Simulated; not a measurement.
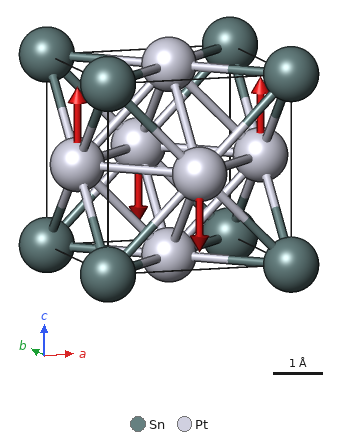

One vibrational mode of solid SnPt3 at the zone centre. The red arrows give the relative displacements of the atoms. The picture is a ball-and-stick view of the cell of the calculation, seen slightly off an axis.

These are results of DFT LDA, scalar-relativistic, plane waves, PAW, not measurements. (plane-wave cutoff 420 eV; k-point mesh 10 × 10 × 10; occupations fermi dirac; smearing width 0.15 eV; no spin polarisation)

The frequencies depend somewhat on the k-mesh and the smearing.

### What mode is this, and where does it lie in the spectrum?

This is the T₂u mode (triply degenerate; one member of the set is drawn) at 92 cm⁻¹, the lowest optical level, silent by symmetry (neither infrared- nor Raman-active). The Sn atoms stay at rest; atoms of one kind move against one another, with no net shift of their sublattice.

A run of the LDA phonon calculation behind this needed 2.9 min of wall time on one thread of Intel Xeon Platinum 8259CL (Skylake/Cascade Lake), with a peak memory of 1.8 GiB. The host was shared with other jobs. The program was a development build.
